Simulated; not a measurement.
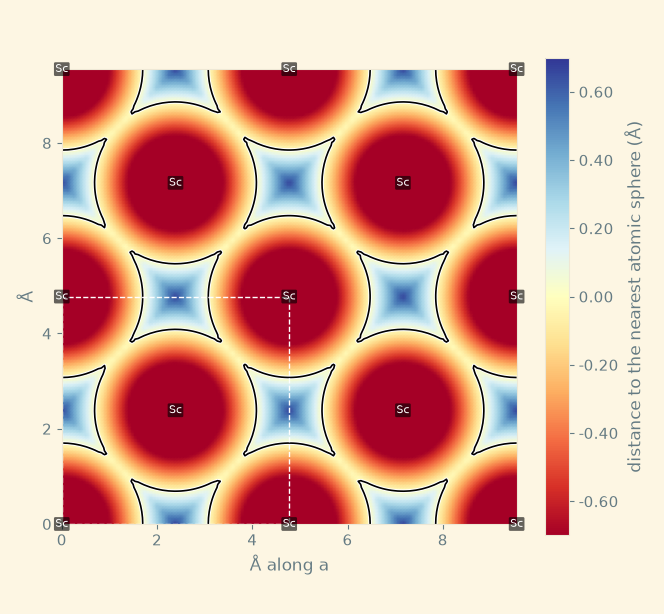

Map of the distance to the nearest atomic sphere in ScH2 in space group Fm-3m, computed on the section y = 0.000 (parallel to a and c; the dashed line is one cell). The black line marks the spheres' surfaces; positive values are empty space; unlabelled circles belong to atoms above or below the section.

The atoms' radii are covalent radii (Cordero): Sc 1.70 Å, H 0.31 Å.

Source of the atomic positions: the geometry relaxed with DFT PBE, scalar-relativistic, plane waves, PAW.

```yaml
crystal:
  lattice:
    - [4.77552, 0.00000, 0.00000]
    - [0.00000, 4.77552, 0.00000]
    - [0.00000, 0.00000, 4.77552]
  atoms:
    - { symbol: Sc, position: [0.00000, 0.00000, 0.00000] }
    - { symbol: H, position: [0.25000, 0.75000, 0.75000] }
    - { symbol: H, position: [0.25000, 0.25000, 0.75000] }
    - { symbol: Sc, position: [0.00000, 0.50000, 0.50000] }
    - { symbol: H, position: [0.25000, 0.25000, 0.25000] }
    - { symbol: H, position: [0.25000, 0.75000, 0.25000] }
    - { symbol: Sc, position: [0.50000, 0.00000, 0.50000] }
    - { symbol: H, position: [0.75000, 0.75000, 0.25000] }
    - { symbol: H, position: [0.75000, 0.25000, 0.25000] }
    - { symbol: Sc, position: [0.50000, 0.50000, 0.00000] }
    - { symbol: H, position: [0.75000, 0.25000, 0.75000] }
    - { symbol: H, position: [0.75000, 0.75000, 0.75000] }
```

Where is the largest hole in this section, and how large is it?

At 0.000, 0.000, 0.500 (fractional), where the distance reaches 0.69 Å; it is enclosed by 6 Sc in an octahedral arrangement. It is the largest hole of the crystal.

How much of the crystal lies outside the spheres?

About 24 % of the cell's volume, and 20 % of this section's area.

What can pass through?

The largest sphere that fits anywhere has a diameter of 1.38 Å; the largest that can travel through the crystal, about 0.3 Å.

Timing: the PBE cell relaxation behind this (3 atoms in its input) took 12 s (wall time) on one thread of Intel Xeon Platinum 8375C (Ice Lake), with a peak memory of 0.4 GiB. Command: `dft run input.yaml --threads 1 --pin off --max-ram 2048MiB --backend cpu --events-out ev --progress --plain --runs-dir out`. The host was shared with other jobs. The program was a development build.
